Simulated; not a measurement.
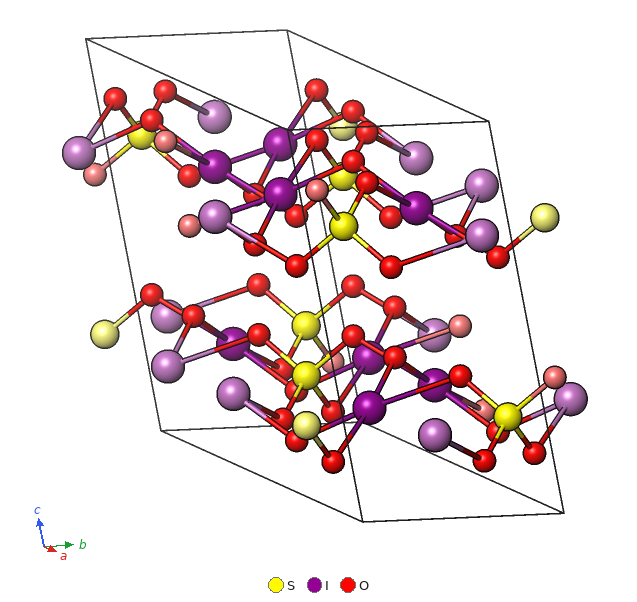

Drawn in the ball-and-stick manner and seen slightly off an axis. The parallelepiped is the conventional unit cell. The first bonded neighbours in the surrounding cells are also shown, in fainter colours.

SI2O6, space group C2/c (No. 15), a = 15.199 Å, b = 4.680 Å, c = 9.828 Å, α = 90.00°, β = 125.18°, γ = 90.00°. The model was built from a structure listed in the Materials Project. Earlier steps of the study may have refined or changed the cell and positions. It went into a calculation with the program.

This one geometry was computed with an electronic-structure code (DFT, plane waves, PAW) at five levels of theory: PBE0, HSE06, r2SCAN, PBE and PBE with spin-orbit coupling.

**Which level gives the highest pressure at this volume, and what does that say about its equilibrium volume?**

Highest: PBE (5.3 GPa) and PBE with spin-orbit coupling (5.6 GPa), which points to the largest equilibrium volume. Lowest, with the smallest volume: PBE0 (-1.1 GPa) and HSE06 (-0.9 GPa). Levels within 0.5 GPa of each other can't be told apart.

**How does the band gap change with the level of theory?**

PBE with spin-orbit coupling: a gap of 1.85 eV, indirect; PBE: a gap of 1.90 eV, indirect; r2SCAN: a gap of 2.23 eV, indirect; HSE06: a gap of 3.09 eV, indirect; PBE0: a gap of 3.82 eV, indirect.

**Collect the results in a table.**

| level | cutoff (eV) | k-mesh of the run's cell | gap (eV) | pressure (GPa) |
| --- | --- | --- | --- | --- |
| PBE0 | 420 | 4×4×2 | 3.82 | -1.1 |
| HSE06 | 420 | 4×4×2 | 3.09 | -0.9 |
| r2SCAN | 500 | 6×6×4 | 2.23 | 1.0 |
| PBE | 420 | 6×6×4 | 1.90 | 5.3 |
| PBE with spin-orbit coupling | 420 | 6×6×4 | 1.85 | 5.6 |

Gaps are taken on the k-mesh, the band path or extra points of each run.

Run times: 5 timed runs behind this (inputs of 18 atoms) needed 7 to 85 s of wall time each (median 15 s), on one NVIDIA H100 GPU, with 4 threads of AMD EPYC 7R13 (Zen 3). Of these: PBE band structure, 7 s; r2SCAN single point, 8.4 s; PBE0 single point, 61 s; HSE06 single point, 85 s. This isn't a like-for-like benchmark. The hosts were shared, so the times are rough. The program was a development build.
